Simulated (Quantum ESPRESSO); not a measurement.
# Geometry relaxation of Ti2O (part 1 of 2)

System: Ti2O (P-1, 3 atoms in the cell).
Method: Kohn-Sham DFT of a periodic cell, PBEsol, GBRV 1.5 PBEsol, no spin polarisation (Quantum ESPRESSO 7.5).

The structure derives from an entry of the Crystallography Open Database.

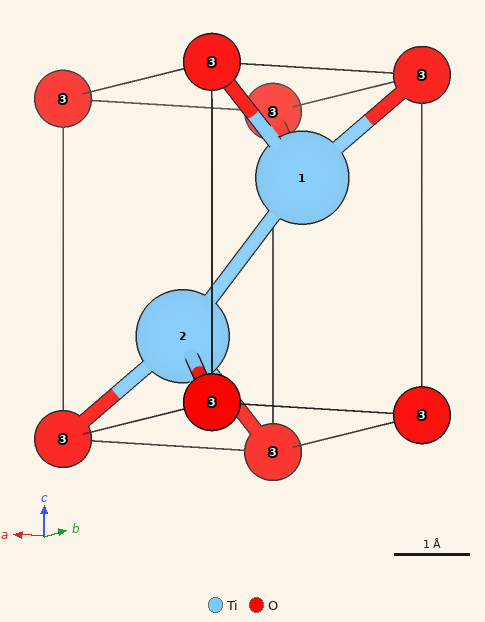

Fig. 1: The structure as given in the input (ball-and-stick view of the cell of the calculation, seen at an oblique angle; atoms are numbered from 1 in the order of the input). An atom can appear more than once, as a periodic image.

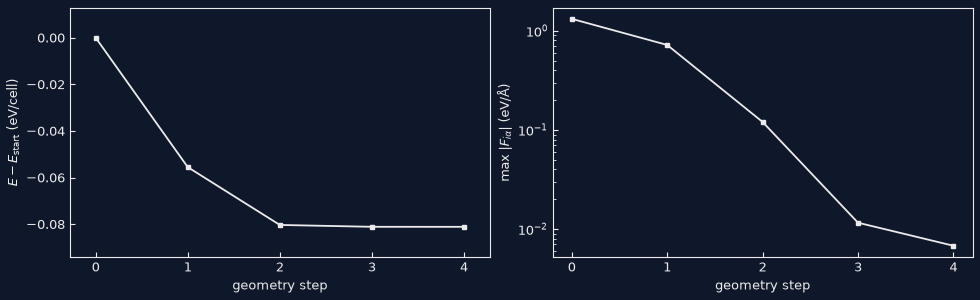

Fig. 2: Progress of the relaxation, step by step (steps are counted from 0).

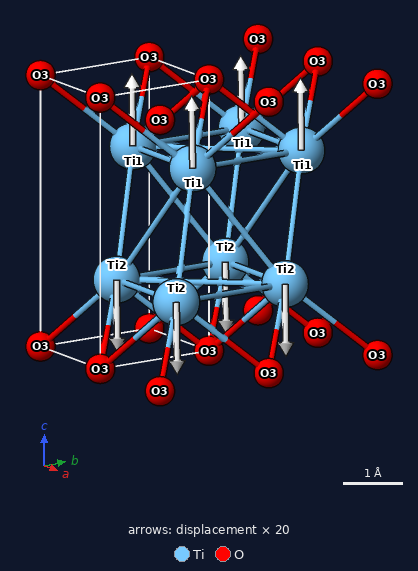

Fig. 3: The starting structure with the displacements as white arrows, magnified 20 times (ball-and-stick view of the cell of the calculation, repeated 2 × 2 × 1, seen slightly off an axis). The largest moves, 0.064 Å, are those of Ti1 and Ti2. O stays in place. The cell stays as it was. Among the contacts that change: Ti1–Ti2 3.129 → 3.021 Å, Ti1–O3 2.126 → 2.085 Å. The space group stays P-1 (No. 2). Over 4 geometry steps the energy falls by 81.1 meV per cell of the calculation. The largest force component goes from 1.3 to 0.0068 eV/Å. (Atoms are counted from 1 in the order of the input.)

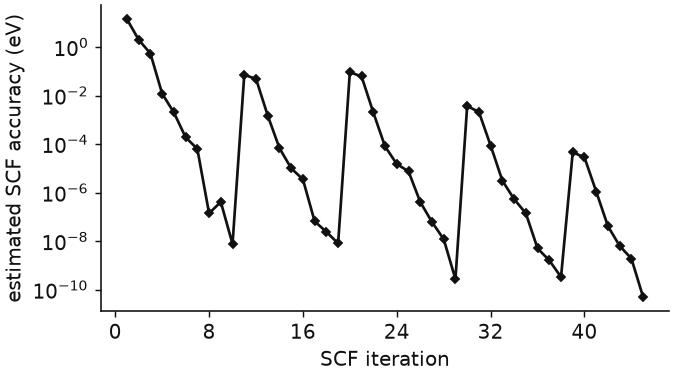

Fig. 4: Convergence of the self-consistent field: estimated SCF accuracy against the iteration. The field takes 45 iterations in all.

The input and output of the run follow.

### Input
```
&CONTROL
  calculation = 'relax'
  prefix = 'pwscf'
  outdir = './tmp'
  pseudo_dir = './pseudo'
  tprnfor = .true.
  tstress = .true.
  disk_io = 'low'
  nstep = 40
  forc_conv_thr = 0.0004
  etot_conv_thr = 1d-05
/
&SYSTEM
  ibrav = 0
  A = 2.91954597
  nat = 3
  ntyp = 2
  ecutwfc = 45
  ecutrho = 360
  nbnd = 22
  occupations = 'smearing'
  smearing = 'fd'
  degauss = 0.00367493
/
&ELECTRONS
  conv_thr = 6d-10
  electron_maxstep = 120
  mixing_beta = 0.5
/
&IONS
  ion_dynamics = 'bfgs'
/
ATOMIC_SPECIES
Ti    47.8670 ti_pbesol_v1.4.uspp.F.UPF
O     15.9990 o_pbesol_v1.2.uspp.F.UPF
CELL_PARAMETERS alat
   0.9999500025    0.0099995000    0.0000000000
  -0.4913151802    0.8609823547    0.0000000000
   0.0000000000    0.0000000000    1.6142921017
ATOMIC_POSITIONS alat
Ti     0.0057732140    0.5773214031    1.1643243213
Ti     0.5028616083    0.2936604515    0.4499677804
O      0.0000000000    0.0000000000    0.0000000000
K_POINTS automatic
8 8 5 0 0 0
```

Run as:
```bash
OMP_NUM_THREADS=1 mpirun -n 2 pw.x -nk 2 -in pw.in > pw.out
```

### Log
```
This program is part of the open-source Quantum ESPRESSO suite
     for quantum simulation of materials; please cite
         "P. Giannozzi et al., J. Phys.:Condens. Matter 21 395502 (2009);
         "P. Giannozzi et al., J. Phys.:Condens. Matter 29 465901 (2017);
         "P. Giannozzi et al., J. Chem. Phys. 152 154105 (2020);
          URL
     in publications or presentations arising from this work. More details at

     Message from routine setup:
     using ibrav=0 with symmetry is DISCOURAGED, use correct ibrav instead

     K-points division:     npool     =       2
     Subspace diagonalization in iterative solution of the eigenvalue problem:
     a serial algorithm will be used

     G-vector sticks info
     --------------------
     sticks:   dense  smooth     PW     G-vecs:    dense   smooth      PW
     Sum         755     375    123                27131     9573    1929

     Using Slab Decomposition

     bravais-lattice index     =            0
     lattice parameter (alat)  =       5.5171  a.u.
     unit-cell volume          =     234.7299 (a.u.)^3
     number of atoms/cell      =            3
     number of atomic types    =            2
     number of electrons       =        30.00
     number of Kohn-Sham states=           22
     kinetic-energy cutoff     =      45.0000  Ry
     charge density cutoff     =     360.0000  Ry
     scf convergence threshold =      6.0E-10
     mixing beta               =       0.5000
     number of iterations used =            8  plain     mixing
     energy convergence thresh.=      1.0E-05
     force convergence thresh. =      4.0E-04
     Exchange-correlation= SLA  PW   PSX  PSC
                           (   1   4  10   8   0   0   0)
     nstep                     =           40

     celldm(1)=   5.517142  celldm(2)=   0.000000  celldm(3)=   0.000000
     celldm(4)=   0.000000  celldm(5)=   0.000000  celldm(6)=   0.000000

     crystal axes: (cart. coord. in units of alat)
               a(1) = (   0.999950   0.009999   0.000000 )
               a(2) = (  -0.491315   0.860982   0.000000 )
               a(3) = (   0.000000   0.000000   1.614292 )

     reciprocal axes: (cart. coord. in units 2 pi/alat)
               b(1) = (  0.994376  0.567435 -0.000000 )
               b(2) = ( -0.011549  1.154874  0.000000 )
               b(3) = (  0.000000 -0.000000  0.619467 )

     PseudoPot. # 1 for Ti read from file:
     ti_pbesol_v1.4.uspp.F.UPF
     Pseudo is Ultrasoft + core correction, Zval = 12.0
     Generated by new atomic code, or converted to UPF format
     Using radial grid of  851 points,  6 beta functions with:
                l(1) =   0
                l(2) =   0
                l(3) =   1
                l(4) =   1
                l(5) =   2
                l(6) =   2
     Q(r) pseudized with  6 coefficients,  rinner =    1.000   1.000   1.000
                                                       1.000   1.000

     PseudoPot. # 2 for O  read from file:
     o_pbesol_v1.2.uspp.F.UPF
     Pseudo is Ultrasoft + core correction, Zval =  6.0
     Generated by new atomic code, or converted to UPF format
     Using radial grid of  737 points,  5 beta functions with:
                l(1) =   0
                l(2) =   0
                l(3) =   1
                l(4) =   1
                l(5) =   2
     Q(r) pseudized with  8 coefficients,  rinner =    0.900   0.900   0.900
                                                       0.900   0.900

     atomic species   valence    mass     pseudopotential
     Ti               12.00    47.86700     Ti( 1.00)
     O                 6.00    15.99900     O ( 1.00)

      2 Sym. Ops., with inversion, found

   Cartesian axes

     site n.     atom                  positions (alat units)
         1        Ti     tau(   1) = (   0.0057732   0.5773214   1.1643243  )
         2        Ti     tau(   2) = (   0.5028616   0.2936605   0.4499678  )
         3        O      tau(   3) = (   0.0000000   0.0000000   0.0000000  )

     number of k points=   162  Fermi-Dirac smearing, width (Ry)=  0.0037

     Number of k-points >= 100: set verbosity='high' to print them.

     Dense  grid:    27131 G-vectors     FFT dimensions: (  36,  36,  54)

     Smooth grid:     9573 G-vectors     FFT dimensions: (  24,  24,  40)

     Check: negative core charge=   -0.000016

     Initial potential from superposition of free atoms

     starting charge      27.9999, renormalised to      30.0000

     negative rho (up, down):  1.466E-03 0.000E+00
     Starting wfcs are   24 randomized atomic wfcs

     Self-consistent Calculation

     iteration #  1     ecut=    45.00 Ry     beta= 0.50
     Davidson diagonalization with overlap
     ethr =  1.00E-02,  avg # of iterations =  2.9

     negative rho (up, down):  1.460E-03 0.000E+00

     total energy              =    -270.51602624 Ry
     estimated scf accuracy    <       1.00761759 Ry

     iteration #  2     ecut=    45.00 Ry     beta= 0.50
     Davidson diagonalization with overlap
     ethr =  3.36E-03,  avg # of iterations =  2.8

     negative rho (up, down):  1.315E-03 0.000E+00

     total energy              =    -270.74170182 Ry
     estimated scf accuracy    <       0.14341823 Ry

     iteration #  3     ecut=    45.00 Ry     beta= 0.50
     Davidson diagonalization with overlap
     ethr =  4.78E-04,  avg # of iterations =  2.0

     negative rho (up, down):  1.232E-03 0.000E+00

     total energy              =    -270.77891645 Ry
     estimated scf accuracy    <       0.03960855 Ry

     iteration #  4     ecut=    45.00 Ry     beta= 0.50
     Davidson diagonalization with overlap
     ethr =  1.32E-04,  avg # of iterations =  2.0

     negative rho (up, down):  1.162E-03 0.000E+00

     total energy              =    -270.78645074 Ry
     estimated scf accuracy    <       0.00089241 Ry

     iteration #  5     ecut=    45.00 Ry     beta= 0.50
     Davidson diagonalization with overlap
     ethr =  2.97E-06,  avg # of iterations =  2.8

     negative rho (up, down):  1.105E-03 0.000E+00

     total energy              =    -270.78654388 Ry
     estimated scf accuracy    <       0.00014443 Ry

     iteration #  6     ecut=    45.00 Ry     beta= 0.50
     Davidson diagonalization with overlap
     ethr =  4.81E-07,  avg # of iterations =  2.2

     negative rho (up, down):  1.097E-03 0.000E+00

     total energy              =    -270.78655551 Ry
     estimated scf accuracy    <       0.00001362 Ry

     iteration #  7     ecut=    45.00 Ry     beta= 0.50
     Davidson diagonalization with overlap
     ethr =  4.54E-08,  avg # of iterations =  2.4

     negative rho (up, down):  1.097E-03 0.000E+00

     total energy              =    -270.78655926 Ry
     estimated scf accuracy    <       0.00000462 Ry

     iteration #  8     ecut=    45.00 Ry     beta= 0.50
     Davidson diagonalization with overlap
     ethr =  1.54E-08,  avg # of iterations =  2.0

     negative rho (up, down):  1.097E-03 0.000E+00

     total energy              =    -270.78656005 Ry
     estimated scf accuracy    <       0.00000001 Ry

     iteration #  9     ecut=    45.00 Ry     beta= 0.50
     Davidson diagonalization with overlap
     ethr =  4.06E-11,  avg # of iterations =  4.5

     negative rho (up, down):  1.097E-03 0.000E+00

     total energy              =    -270.78656006 Ry
     estimated scf accuracy    <       0.00000003 Ry

     iteration # 10     ecut=    45.00 Ry     beta= 0.50
     Davidson diagonalization with overlap
     ethr =  4.06E-11,  avg # of iterations =  2.5

     negative rho (up, down):  1.097E-03 0.000E+00

     End of self-consistent calculation

     Number of k-points >= 100: set verbosity='high' to print the bands.

     the Fermi energy is    16.0356 ev

!    total energy              =    -270.78656006 Ry
     estimated scf accuracy    <          5.6E-10 Ry
     smearing contrib. (-TS)   =      -0.00040545 Ry
     internal energy E=F+TS    =    -270.78615461 Ry

     The total energy is F=E-TS. E is the sum of the following terms:
     one-electron contribution =     -67.48108542 Ry
     hartree contribution      =      49.25441811 Ry
     xc contribution           =     -43.20701011 Ry
     ewald contribution        =    -209.35247720 Ry

     convergence has been achieved in  10 iterations

     negative rho (up, down):  1.097E-03 0.000E+00

     Forces acting on atoms (cartesian axes, Ry/au):

     atom    1 type  1   force =    -0.00144703    0.00004612    0.05144459
     atom    2 type  1   force =     0.00144703   -0.00004612   -0.05144459
     atom    3 type  2   force =     0.00000000    0.00000000    0.00000000

     Total force =     0.072782     Total SCF correction =     0.000087

     Computing stress (Cartesian axis) and pressure

     negative rho (up, down):  1.097E-03 0.000E+00
          total   stress  (Ry/bohr**3)                   (kbar)     P=       46.41
   0.00020567  -0.00017540  -0.00005402           30.26      -25.80       -7.95
  -0.00017540   0.00020334   0.00000095          -25.80       29.91        0.14
  -0.00005402   0.00000095   0.00053739           -7.95        0.14       79.05

     BFGS Geometry Optimization
     Energy error            =      5.3E-03 Ry
     Gradient error          =      5.1E-02 Ry/Bohr

     number of scf cycles    =   1
     number of bfgs steps    =   0

     energy             new  =    -270.7865600619 Ry

     new trust radius        =       0.0514649601 bohr
     new conv_thr            =       0.0000000006 Ry

ATOMIC_POSITIONS (alat)
Ti               0.0055109356        0.5773297627        1.1736488212
Ti               0.5031238867        0.2936520919        0.4406432805
O                0.0000000000        0.0000000000        0.0000000000

     NEW-OLD atomic charge density approx. for the potential

     Check: negative core charge=   -0.000016

     negative rho (up, down):  1.165E-03 0.000E+00

     Self-consistent Calculation

     iteration #  1     ecut=    45.00 Ry     beta= 0.50
     Davidson diagonalization with overlap
     ethr =  1.00E-06,  avg # of iterations =  7.0

     negative rho (up, down):  1.163E-03 0.000E+00

     total energy              =    -270.78863717 Ry
     estimated scf accuracy    <       0.00523187 Ry

     iteration #  2     ecut=    45.00 Ry     beta= 0.50
     Davidson diagonalization with overlap
     ethr =  1.74E-05,  avg # of iterations =  2.3

     negative rho (up, down):  1.160E-03 0.000E+00

     total energy              =    -270.78990658 Ry
     estimated scf accuracy    <       0.00360787 Ry

     iteration #  3     ecut=    45.00 Ry     beta= 0.50
     Davidson diagonalization with overlap
     ethr =  1.20E-05,  avg # of iterations =  2.1

     negative rho (up, down):  1.164E-03 0.000E+00

     total energy              =    -270.79062121 Ry
     estimated scf accuracy    <       0.00010782 Ry

     iteration #  4     ecut=    45.00 Ry     beta= 0.50
     Davidson diagonalization with overlap
     ethr =  3.59E-07,  avg # of iterations =  2.1

     negative rho (up, down):  1.165E-03 0.000E+00

     total energy              =    -270.79063978 Ry
     estimated scf accuracy    <       0.00000501 Ry

     iteration #  5     ecut=    45.00 Ry     beta= 0.50
     Davidson diagonalization with overlap
     ethr =  1.67E-08,  avg # of iterations =  2.5

     negative rho (up, down):  1.164E-03 0.000E+00

     total energy              =    -270.79064026 Ry
     estimated scf accuracy    <       0.00000075 Ry

     iteration #  6     ecut=    45.00 Ry     beta= 0.50
     Davidson diagonalization with overlap
     ethr =  2.50E-09,  avg # of iterations =  2.6

     negative rho (up, down):  1.165E-03 0.000E+00

     total energy              =    -270.79064043 Ry
     estimated scf accuracy    <       0.00000026 Ry

     iteration #  7     ecut=    45.00 Ry     beta= 0.50
     Davidson diagonalization with overlap
     ethr =  8.82E-10,  avg # of iterations =  2.0

     negative rho (up, down):  1.165E-03 0.000E+00

     total energy              =    -270.79064047 Ry
     estimated scf accuracy    <          4.8E-09 Ry

     iteration #  8     ecut=    45.00 Ry     beta= 0.50
     Davidson diagonalization with overlap
     ethr =  1.59E-11,  avg # of iterations =  4.1

     negative rho (up, down):  1.165E-03 0.000E+00

     total energy              =    -270.79064047 Ry
     estimated scf accuracy    <          1.8E-09 Ry

     iteration #  9     ecut=    45.00 Ry     beta= 0.50
     Davidson diagonalization with overlap
     ethr =  6.08E-12,  avg # of iterations =  2.8

     negative rho (up, down):  1.165E-03 0.000E+00

     End of self-consistent calculation

     Number of k-points >= 100: set verbosity='high' to print the bands.

     the Fermi energy is    15.9979 ev

!    total energy              =    -270.79064047 Ry
     estimated scf accuracy    <          5.9E-10 Ry
     smearing contrib. (-TS)   =      -0.00037904 Ry
     internal energy E=F+TS    =    -270.79026143 Ry

     The total energy is F=E-TS. E is the sum of the following terms:
     one-electron contribution =     -68.55022241 Ry
     hartree contribution      =      49.75576757 Ry
     xc contribution           =     -43.21376994 Ry
     ewald contribution        =    -208.78203665 Ry

     convergence has been achieved in   9 iterations

     negative rho (up, down):  1.165E-03 0.000E+00

     Forces acting on atoms (cartesian axes, Ry/au):

     atom    1 type  1   force =    -0.00106869    0.00001663    0.02805087
     atom    2 type  1   force =     0.00106869   -0.00001663   -0.02805087
     atom    3 type  2   force =     0.00000000    0.00000000    0.00000000

     Total force =     0.039699     Total SCF correction =     0.000092

     Computing stress (Cartesian axis) and pressure

     negative rho (up, down):  1.165E-03 0.000E+00
          total   stress  (Ry/bohr**3)                   (kbar)     P=       47.19
   0.00027163  -0.00019290  -0.00005808           39.96      -28.38       -8.54
  -0.00019290   0.00026920   0.00000079          -28.38       39.60        0.12
  -0.00005808   0.00000079   0.00042158           -8.54        0.12       62.02

     Energy error            =      4.1E-03 Ry
     Gradient error          =      2.8E-02 Ry/Bohr

     number of scf cycles    =   2
     number of bfgs steps    =   1

     energy             old  =    -270.7865600619 Ry
     energy             new  =    -270.7906404735 Ry

     CASE: energy            _new < energy            _old

     new trust radius        =       0.0566114561 bohr
     new conv_thr            =       0.0000000004 Ry

ATOMIC_POSITIONS (alat)
Ti               0.0051203049        0.5773358428        1.1839023918
Ti               0.5035145174        0.2936460118        0.4303897099
O                0.0000000000        0.0000000000        0.0000000000

     NEW-OLD atomic charge density approx. for the potential

     Check: negative core charge=   -0.000016

     negative rho (up, down):  1.315E-03 0.000E+00

     Self-consistent Calculation
```

Timing: the PBEsol relaxation behind this (3 atoms in its input) took 2.2 min (wall time) on 2 MPI ranks of Arm Neoverse V2. The host was shared with other jobs, which can slow a run.
